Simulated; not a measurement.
## Geometry relaxation, with input and output: AlP

- system: AlP (4 atoms in the cell)
- method: DFT PBE, scalar-relativistic, plane waves, PAW, no spin polarisation

The structure derives from a Materials Project entry. It belongs to a series of runs on one base structure; here: uniaxial strain along a, b, c and atoms relaxed: -3.0 %. Figures and captions count atoms from 1; the log counts them from 0 in places.

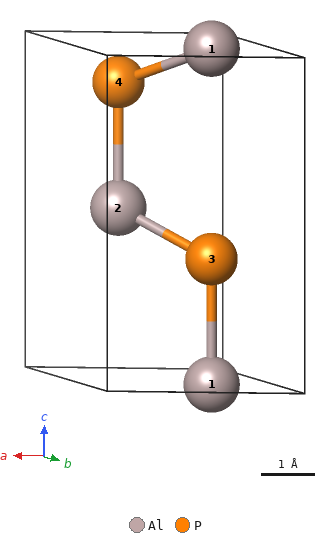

Figure 1. The input geometry (ball-and-stick view of the cell of the calculation, seen at an oblique angle; atoms are numbered from 1 in the order of the input). Near neighbours in the crystal (not all of them lie inside the picture): Al has 4 P at 2.35 to 2.40 Å; P has 4 Al at 2.35 to 2.40 Å.

**Summary**

```json
{"quantity": "outcome", "value": "converged"}
{"quantity": "space group (tolerance 0.01 Å)", "value": "Cmc2₁ (36)"}
{"quantity": "electrons treated", "value": "16"}
{"quantity": "free energy", "value": "−2588.8420 eV"}
{"quantity": "Fermi energy", "value": "6.098 eV"}
{"quantity": "gap on the k-point mesh", "value": "1.74 eV"}
{"quantity": "pressure", "value": "1.33 GPa"}
{"quantity": "final volume", "value": "82.19 Å³"}
{"quantity": "largest force (length of the vector) at the end", "value": "0.001 eV/Å"}
{"quantity": "final cell", "value": "a = 3.771 Å, b = 3.889 Å, c = 6.413 Å, α = 90.00°, β = 90.00°, γ = 119.07°"}
{"quantity": "hardware", "value": "1 thread of Arm Neoverse V1, 24 GiB of memory available, shared host"}
{"quantity": "wall time", "value": "66 s"}
{"quantity": "peak memory", "value": "0.45 GiB"}
```

**Input**
```yaml
crystal:
  lattice:
    - [3.7710447645, 0.0, 0.0]
    - [-1.8855223823, 3.3920765146, 0.0]
    - [0.0, 0.0, 6.4285803178]
  atoms:
    - { symbol: Al, position: [0.33298592, 0.6660113007, 0.0006322995] }
    - { symbol: Al, position: [0.66701408, 0.3339886993, 0.5006322995] }
    - { symbol: P, position: [0.3360409346, 0.6717822677, 0.3743677005] }
    - { symbol: P, position: [0.6639590654, 0.3282177323, 0.8743677005] }
basis:
  ecutwfc: 420
kpoints:
  mp_grid: { grid: [9, 9, 4] }
hamiltonian:
  xc: pbe
scf:
  occupations: { method: gaussian, width: 0.02 }
output:
  forces: true
  stress: true
  eigenvalues: true
  write_density: true
  write_potential: true
  elf: true
  volumetric_format: npy
relax:
  adjacent_minimum: "off"
  f_tol: 0.008
  max_steps: 40
  cell: { stress_tol: 0.015, fix: [a, angles] }
```

Run as:
```bash
dft run input.yaml --threads 1 --pin off --max-ram 2560MiB --backend cpu --events-out ev --progress --plain --runs-dir out
```

**Log**
```
Engine: dft, aarch64-unknown-linux-gnu
Pseudopotentials: kind: paw
Pseudopotential: Al, paw, valence charge 3, recommended cutoff 420 eV (normal), Al.paw
Pseudopotential: P, paw, valence charge 5, recommended cutoff 420 eV (normal), P.paw
Functional definition: PBE
  parameter kappa = 0.804
  parameter beta = 0.06672455060314922
  exchange = pbe_x(kappa = kappa, mu = beta*pi^2/3)
  correlation = pbe_c(beta = beta)
Crystal: 4 atoms, lattice volume = 82.232 Å³
Basis set: ecut = 420 eV, 1637 PW (Γ), exchange–correlation on 54×54×90 points (8 copies of the dense FFT grid, shifted against one another)
Bands: 12, of which v1, the nominal top of the filled ones, is band 8 counted from 1 (7 counted from 0)
Symmetry: 2 space group operations
Space group: P21 (ITA 4), of the structure as read, at distance tolerance 4.3e-5 Å
k-points: 123 of 324 (time reversal used)
Non-local potential: Al, projectors of the file, l = 0: 2, l = 1: 2, l = 2: 1
Non-local potential: P, projectors of the file, l = 0: 2, l = 1: 2, l = 2: 2
PAW form: soft (Blöchl's): semilocal exchange-correlation on the pseudo side does not see the compensation charge
PAW one-centre angular grid: Al, 110 points (default); XC on 64 Gauss nodes
PAW one-centre angular grid: P, 110 points (default); XC on 64 Gauss nodes
Initial density: superposition of atomic densities (neutral atoms: chi_scale 0, normalization atom), corrected by the library's trained network
Initial wavefunctions: pseudopotential atomic-orbital guess
Functional: x = pbe(κ = 0.804, μ = 0.2195149727645171), c = pbe(β = 0.06672455060314922)
SCF iter   1: F=—  HF=-2588.838852 eV  |F-HF|=—  |Δ(HF+E_count)|=         —  Δρ=1.18e-3  dr2=1.82e-3  ethr=1.77e-3  ⟨swp⟩=7.7  Hψ=12300  notcnv=0
preconditioner: auto → none  [insulator: Δε(μ)=1.785 eV  Ē_g=8.433 eV  σ=0.020 eV  W_gap=1.00  n_scr=10 (ndim 8)  ℏωp=16.4 eV  f_vac=0.000  D(μ)=0.00/eV (n_scr^D=0)  ε∞_Penn≈4.8]
SCF iter   2: F=—  HF=-2588.838402 eV  |F-HF|=—  |Δ(HF+E_count)|=   4.50e-4  Δρ=3.71e-4  dr2=7.28e-5  ethr=1.14e-5  ⟨swp⟩=3.0  Hψ=4106  notcnv=0
SCF iter   3: F=—  HF=-2588.838459 eV  |F-HF|=—  |Δ(HF+E_count)|=   5.71e-5  Δρ=1.71e-4  dr2=1.54e-5  ethr=4.55e-7  ⟨swp⟩=2.7  Hψ=2502  notcnv=0
SCF iter   4: F=—  HF=-2588.838494 eV  |F-HF|=—  |Δ(HF+E_count)|=   3.45e-5  Δρ=1.38e-5  dr2=1.05e-7  ethr=9.65e-8  ⟨swp⟩=2.0  Hψ=2392  notcnv=0
iter 5 did not close the SCF: its close was put off for the readings that it lacked (scf_convergence_deferred on its scf_iter line)
SCF iter   5: F=-2588.838494 eV  HF=-2588.838494 eV  |F-HF|=8.10e-9  |Δ(HF+E_count)|=   2.17e-7  Δρ=3.28e-6  dr2=6.99e-9  ethr=6.59e-10  ⟨swp⟩=2.1  Hψ=2521  notcnv=0
SCF iter   6: F=-2588.838494 eV  HF=-2588.838494 eV  |F-HF|=2.90e-10  |Δ(HF+E_count)|=   9.95e-9  Δρ=4.51e-7  dr2=1.20e-10  ethr=4.37e-11  ⟨swp⟩=7.4  Hψ=10668  notcnv=0
SCF 1 converged in 6 iterations: F = -2588.838494 eV  dr2 = 1.20e-10
  greatest PAW one-centre occupation: 0.780 electrons in one spin orbital (limit 2), on the P atom at site 3 (counted from 0), in its partial waves of l = 0
relax step   1: F+E_penalty+E_count = -2588.83849381 eV  Δ(F+E_penalty+E_count) = +0.000e0 eV  max|allowed force component| = 1.415e-1 eV/Å  Δτ_max = 0.0000 Å  P = +1.361 GPa  Ω = 82.232 Å³  fix = [a, alpha, beta, gamma]  reactions: a +4.656 GPa; gamma -0.009 GPa/rad  (6 SCF iters, dr2 threshold 1.00e-7 eV, accepted)
Crystal: 4 atoms, lattice volume = 82.209 Å³
Basis set: ecut = 420 eV, 1629 PW (Γ), exchange–correlation on 54×54×90 points (8 copies of the dense FFT grid, shifted against one another)
Initial density: handed on by an earlier stage of this run
Initial wavefunctions: those handed on with the density
iter 1 solved again at ethr=3.34e-6 eV; its pass at ethr=3.10e-3 eV (dr2=5.34e-4 eV) is discarded
SCF iter   1: F=—  HF=-2588.841635 eV  |F-HF|=—  |Δ(HF+E_count)|=         —  Δρ=8.33e-4  dr2=6.26e-4  ethr=3.34e-6  ⟨swp⟩=2.3  Hψ=12411  notcnv=0
preconditioner: auto → none  [insulator: Δε(μ)=1.754 eV  Ē_g=8.441 eV  σ=0.020 eV  W_gap=1.00  n_scr=10 (ndim 8)  ℏωp=16.4 eV  f_vac=0.000  D(μ)=0.00/eV (n_scr^D=0)  ε∞_Penn≈4.8]
SCF iter   2: F=—  HF=-2588.841484 eV  |F-HF|=—  |Δ(HF+E_count)|=   1.52e-4  Δρ=3.48e-4  dr2=6.26e-5  ethr=3.34e-6  ⟨swp⟩=2.4  Hψ=2298  notcnv=0
SCF iter   3: F=—  HF=-2588.841438 eV  |F-HF|=—  |Δ(HF+E_count)|=   4.57e-5  Δρ=9.84e-5  dr2=5.01e-6  ethr=3.91e-7  ⟨swp⟩=1.5  Hψ=1818  notcnv=0
SCF iter   4: F=-2588.841438 eV  HF=-2588.841438 eV  |F-HF|=1.29e-8  |Δ(HF+E_count)|=   4.22e-7  Δρ=9.16e-6  dr2=6.04e-8  ethr=2.50e-9  ⟨swp⟩=10.1  Hψ=13354  notcnv=0
SCF 2 converged in 4 iterations: F = -2588.841438 eV  dr2 = 6.04e-8
relax step   2: F+E_penalty+E_count = -2588.84143823 eV  Δ(F+E_penalty+E_count) = -2.944e-3 eV  max|allowed force component| = 5.284e-2 eV/Å  Δτ_max = 0.0113 Å  P = +1.338 GPa  Ω = 82.209 Å³  energy of the carried Pulay correction = +4.420e-6 eV  fix = [a, alpha, beta, gamma]  reactions: a +4.245 GPa; gamma -0.046 GPa/rad  (4 SCF iters, dr2 threshold 4.00e-7 eV, accepted)
Crystal: 4 atoms, lattice volume = 82.192 Å³
iter 1 solved again at ethr=9.29e-7 eV; its pass at ethr=3.10e-3 eV (dr2=1.49e-4 eV) is discarded
SCF iter   1: F=—  HF=-2588.842057 eV  |F-HF|=—  |Δ(HF+E_count)|=         —  Δρ=4.25e-4  dr2=1.69e-4  ethr=9.29e-7  ⟨swp⟩=3.3  Hψ=12180  notcnv=0
preconditioner: auto → none  [insulator: Δε(μ)=1.739 eV  Ē_g=8.441 eV  σ=0.020 eV  W_gap=1.00  n_scr=10 (ndim 8)  ℏωp=16.4 eV  f_vac=0.000  D(μ)=0.00/eV (n_scr^D=0)  ε∞_Penn≈4.8]
SCF iter   2: F=—  HF=-2588.841972 eV  |F-HF|=—  |Δ(HF+E_count)|=   8.50e-5  Δρ=1.75e-4  dr2=1.53e-5  ethr=9.29e-7  ⟨swp⟩=2.5  Hψ=2367  notcnv=0
SCF iter   3: F=—  HF=-2588.841972 eV  |F-HF|=—  |Δ(HF+E_count)|=   2.39e-7  Δρ=5.46e-5  dr2=1.50e-6  ethr=9.55e-8  ⟨swp⟩=1.4  Hψ=1703  notcnv=0
SCF iter   4: F=-2588.841972 eV  HF=-2588.841972 eV  |F-HF|=2.34e-9  |Δ(HF+E_count)|=   1.07e-7  Δρ=3.53e-6  dr2=9.63e-9  ethr=1.09e-9  ⟨swp⟩=11.5  Hψ=12443  notcnv=0
SCF 3 converged in 4 iterations: F = -2588.841972 eV  dr2 = 9.63e-9
relax step   3: F+E_penalty+E_count = -2588.84197221 eV  Δ(F+E_penalty+E_count) = -5.340e-4 eV  max|allowed force component| = 7.623e-4 eV/Å  Δτ_max = 0.0057 Å  P = +1.328 GPa  Ω = 82.192 Å³  energy of the carried Pulay correction = +7.672e-6 eV  fix = [a, alpha, beta, gamma]  reactions: a +3.995 GPa; gamma -0.066 GPa/rad  (4 SCF iters, dr2 threshold 1.74e-7 eV, accepted)
Initial wavefunctions: pseudopotential atomic-orbital guess (no wavefunctions were taken with the density)
iter 1 solved again at ethr=4.80e-8 eV; its pass at ethr=3.10e-3 eV (dr2=7.68e-6 eV) is discarded
SCF iter   1: F=—  HF=-2588.842013 eV  |F-HF|=—  |Δ(HF+E_count)|=         —  Δρ=4.83e-6  dr2=1.26e-8  ethr=4.80e-8  ⟨swp⟩=4.3  Hψ=17402  notcnv=0
preconditioner: auto → none  [insulator: Δε(μ)=1.740 eV  Ē_g=8.441 eV  σ=0.020 eV  W_gap=1.00  n_scr=10 (ndim 8)  ℏωp=16.4 eV  f_vac=0.000  D(μ)=0.00/eV (n_scr^D=0)  ε∞_Penn≈4.8]
SCF iter   2: F=—  HF=-2588.841968 eV  |F-HF|=—  |Δ(HF+E_count)|=   4.47e-5  Δρ=2.10e-6  dr2=1.32e-9  ethr=7.91e-11  ⟨swp⟩=3.0  Hψ=3026  notcnv=0
SCF iter   3: F=—  HF=-2588.841968 eV  |F-HF|=—  |Δ(HF+E_count)|=   7.07e-9  Δρ=9.27e-7  dr2=2.22e-10  ethr=8.24e-12  ⟨swp⟩=2.2  Hψ=2478  notcnv=0
SCF iter   4: F=-2588.841968 eV  HF=-2588.841968 eV  |F-HF|=1.00e-11  |Δ(HF+E_count)|=   1.78e-9  Δρ=8.37e-8  dr2=2.83e-12  ethr=1.00e-12  ⟨swp⟩=6.1  Hψ=9408  notcnv=0
SCF 4 converged in 4 iterations: F = -2588.841968 eV  dr2 = 2.83e-12
relax step   4: F+E_penalty+E_count = -2588.84196798 eV  Δ(F+E_penalty+E_count) = +4.225e-6 eV  max|allowed force component| = 8.220e-4 eV/Å  Δτ_max = 0.0000 Å  P = +1.328 GPa  Ω = 82.192 Å³  fix = [a, alpha, beta, gamma]  reactions: a +3.995 GPa; gamma -0.065 GPa/rad  stress off target by 1.07e-2 GPa on what of the cell is left free  SCF on the basis re-selected at this cell (its energy is not comparable with the rows above)  (4 SCF iters)
```

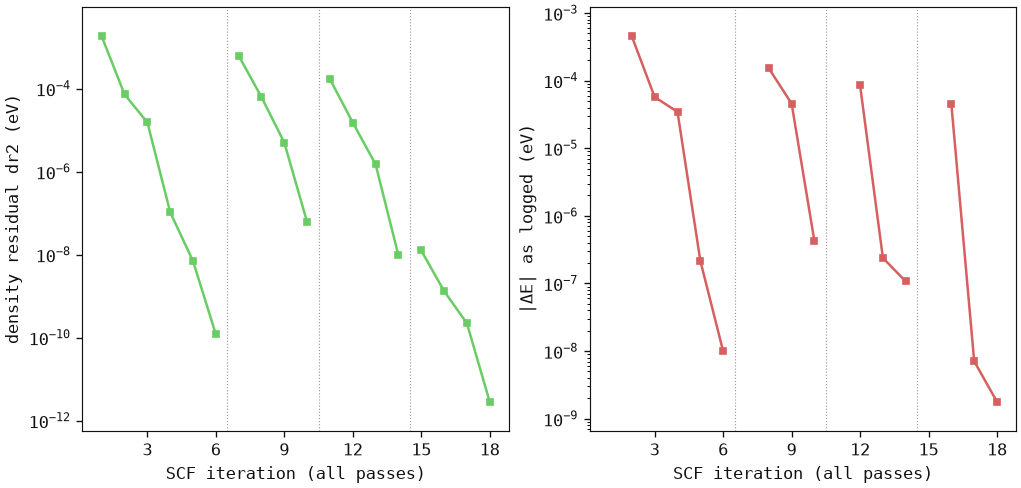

Figure 2. Convergence of the self-consistent field: density residual dr2 and size of the energy change against the SCF iteration. The dotted lines part the SCF passes of the relaxation: geometry steps, rejected trials and re-solves on a re-selected basis. The passes take 6, 4, 4 and 4 iterations.

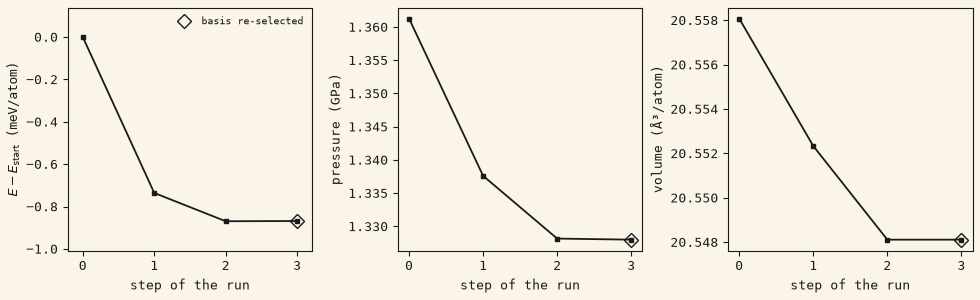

Figure 3. Progress of the relaxation, step by step (the first geometry is step 0 here and step 1 in the log).

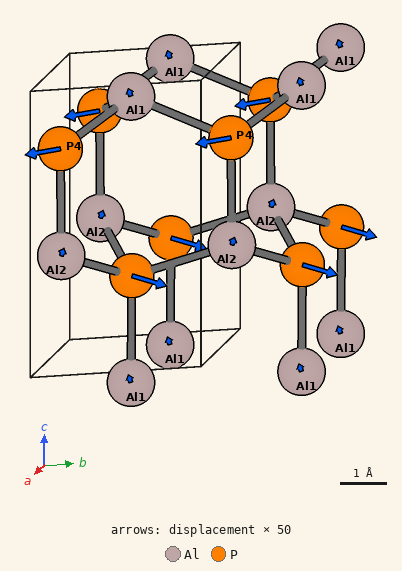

Figure 4. The starting structure with the displacements (without the part carried along by the change of the cell) as blue arrows, magnified 50 times (ball-and-stick view of the cell of the calculation, repeated 2 × 2 × 1, seen slightly off an axis). The energy falls by 0.9 meV per atom in 2 geometry steps. The largest force component goes from 0.14 to 0.00082 eV/Å. Pressure: 1.36 GPa at the start and 1.33 GPa at the end. The largest moves relative to the cell, 0.017 Å, are those of P3 and P4. By element the largest moves are P 0.017 Å, Al 0.004 Å. The drawn cell changes at constant volume: a stays at 3.771 Å, b 3.881 → 3.889 Å (+0.2 %), c 6.429 → 6.413 Å (−0.2 %). Among the contacts that change: Al1–P3 2.403 → 2.389 Å, Al1–P4 2.351 → 2.362 Å. The space group stays Cmc2_1 (No. 36). A last SCF at the same geometry on a re-selected plane-wave basis shifts the energy by +0.0 meV per atom. (Atoms are counted from 1 in the order of the input.)

```
basis re-selected at this cell: Δ(F+E_penalty+E_count) = +4.225e-6 eV, ΔP = -0.000 GPa vs the last step (what re-selecting the basis moved, of the pressure what is left beyond the Pulay correction that the steps carried, after the strain that the cell walked since its last selection, with what the two solves' SCF thresholds leave and, on support functions, any second-order correction that the steps lacked; it is no measure of the basis error at this ecutwfc). This SCF's stress stands 1.07e-2 GPa from its target on what of the cell is left free (relax.cell.stress_tol is 1.50e-2 GPa) and its largest allowed force component is 8.22e-4 eV/Å (relax.f_tol is 8.00e-3 eV/Å): within both
SCF converged after 4 iterations
Free energy (F): -2588.841968 eV
Harris-Foulkes:  -2588.841968 eV  (|F-HF|=1.00e-11)
Internal energy: -2588.841968 eV  (E = F + TS)
E sigma→0 (E₀):  -2588.841968 eV
Fermi energy:    6.098299 eV
--- Per-component energies (eV) ---
  E_band       = 8.622007
  E_kinetic    = 187.244231
  E_local      = -166.760093  (includes V_loc(G=0)·N_el)
  E_nonlocal   = 89.118765
  E_hartree    = 50.826611
  E_xc         = -202.943980
  E_vxc        = -179.950452  (∫ρ·V_xc dr)
  E_paw        = -2073.770235  (= ΣΔE_a)
  E_vpaw       = -22.683673  (= ΣTr[D̂ρ^β])
  E_aug_tail   = 0.000002  (compensation charges beyond the density's cutoff)
  E_ewald      = -472.557270
  E_smearing   = -0.000000  (= −TS)
  E_closure    = 0.000000  (closes the sum)
  Σ components = -2588.841968   (vs F -2588.841968, Δ=0.00e0)
--- Forces (eV/Å), atoms counted from 1 ---
  atom   1  Al    -0.00007775     0.00001159     0.00034469
  atom   2  Al     0.00007775    -0.00001159     0.00034469
  atom   3  P      0.00001823     0.00082200    -0.00034754
  atom   4  P     -0.00001823    -0.00082200    -0.00034754
  max |Σ_I F_I| component: 5.69e-6 eV/Å
--- Stress (GPa, compression-positive) ---
        3.967646       0.047994       0.000000
        0.047993       0.027004       0.000000
        0.000000       0.000000      -0.010656
  P = ⅓ Tr σ = 1.3280 GPa (13.280 kbar)
--- Band table (eV; the first three rows and the last of 123) ---
  k-point 0: bands = ["-6.5011", "-4.8985", "-0.5783", "4.0341", "4.3956", "4.8493", "4.9623", "5.2285", "7.5578", "8.1855", "9.2406", "9.5645"]
  k-point 1: bands = ["-6.3350", "-5.2469", "0.1051", "3.6166", "4.1493", "4.5007", "4.7988", "5.0865", "7.7612", "8.9738", "9.3650", "9.6602"]
  k-point 2: bands = ["-5.8688", "-5.8688", "1.6989", "1.6989", "4.4496", "4.4496", "4.7755", "4.7755", "8.3332", "8.3332", "9.7823", "9.7823"]
  k-point 122: bands = ["-4.6571", "-4.6571", "0.0887", "0.0887", "2.8408", "2.8408", "3.4739", "3.4739", "7.8346", "7.8346", "8.9594", "8.9594"]
--- Relaxed structure (3 steps of the walk, 3 accepted, 1 SCFs on fresh bases) ---
  F+E_penalty+E_count = -2588.84196798 eV   max|allowed force component| = 8.220e-4 eV/Å   (the final SCF, on the basis selected at the relaxed cell)
  cell:  # Å, volume = 82.1925 Å³
    - [3.771044174931338, -0.002108691367460714, -6.45893967939597e-82]
    - [-1.8874188675622596, 3.3999639840662446, -7.742851264160233e-83]
    - [-1.101069202033928e-81, -7.58781833553073e-82, 6.412551380497653]
  atoms:
    - { symbol: Al, position: [0.33277812196416706, 0.6656171950831283, 0.001230988394912778] }
    - { symbol: Al, position: [0.6672218780358328, 0.33438280491687156, 0.5012309883949128] }
    - { symbol: P, position: [0.33858549698579676, 0.676612655458532, 0.3737690116050872] }
    - { symbol: P, position: [0.6614145030142032, 0.32338734454146817, 0.8737690116050872] }
```

**Trajectory as extended XYZ (Å, eV, eV/Å), 4 frames, from step=1 to step=4**
```
4
Lattice="3.7710 0.0000 0.0000 -1.8855 3.3921 0.0000 0.0000 0.0000 6.4286" Properties=species:S:1:pos:R:3:forces:R:3 step=1 energy=-2588.83849 pressure_GPa=1.36
Al   -0.0001    2.2592    0.0041   -0.0045   0.1201   0.1060
Al    1.8856    1.1329    3.2184    0.0045  -0.1201   0.1060
P     0.0006    2.2787    2.4067   -0.0053   0.1415  -0.1060
P     1.8850    1.1133    5.6209    0.0053  -0.1415  -0.1060
4
Lattice="3.7710 -0.0020 0.0000 -1.8873 3.3995 0.0000 0.0000 0.0000 6.4146" Properties=species:S:1:pos:R:3:forces:R:3 step=2 energy=-2588.84144 pressure_GPa=1.34
Al   -0.0007    2.2621    0.0055   -0.0034   0.0457   0.0492
Al    1.8844    1.1354    3.2128    0.0034  -0.0457   0.0492
P    -0.0005    2.2943    2.3999   -0.0024   0.0528  -0.0492
P     1.8842    1.1032    5.6072    0.0024  -0.0528  -0.0492
4
Lattice="3.7710 -0.0021 0.0000 -1.8874 3.4000 0.0000 0.0000 0.0000 6.4126" Properties=species:S:1:pos:R:3:forces:R:3 step=3 energy=-2588.84197 pressure_GPa=1.33
Al   -0.0014    2.2624    0.0079   -0.0001   0.0000   0.0003
Al    1.8850    1.1355    3.2142    0.0001   0.0000   0.0003
P    -0.0002    2.2997    2.3968    0.0000   0.0008  -0.0004
P     1.8839    1.0981    5.6031    0.0000  -0.0008  -0.0004
4
Lattice="3.7710 -0.0021 0.0000 -1.8874 3.4000 0.0000 0.0000 0.0000 6.4126" Properties=species:S:1:pos:R:3:forces:R:3 step=4 energy=-2588.84197 pressure_GPa=1.33
Al   -0.0014    2.2624    0.0079   -0.0001   0.0000   0.0003
Al    1.8850    1.1355    3.2142    0.0001   0.0000   0.0003
P    -0.0002    2.2997    2.3968    0.0000   0.0008  -0.0003
P     1.8839    1.0981    5.6031    0.0000  -0.0008  -0.0003
```

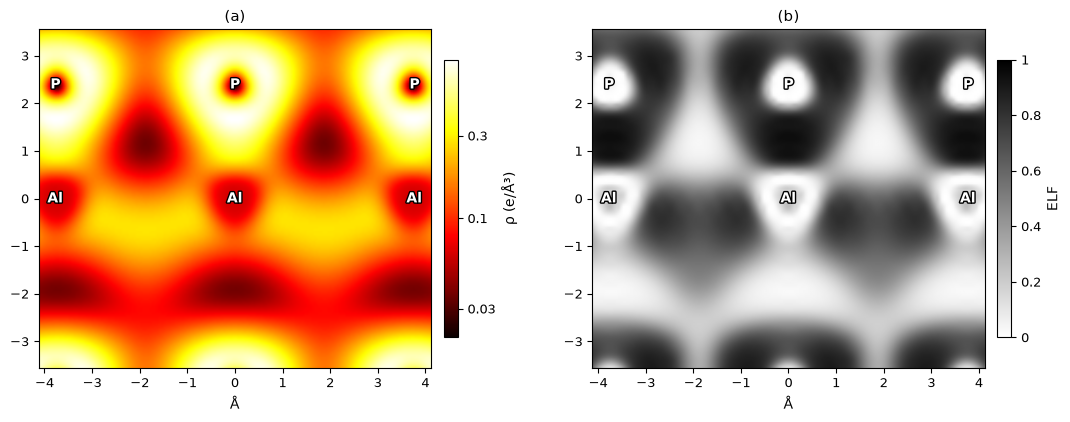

Figure 5. (a) valence pseudo-density; (b) ELF on the (010) plane of the conventional cell. The section cuts through Al and P sites. Away from the nuclei the density in this plane falls to 0.04 e/Å³ at its lowest. In a PAW calculation such maps are meaningful between the atoms, not at the nuclei.
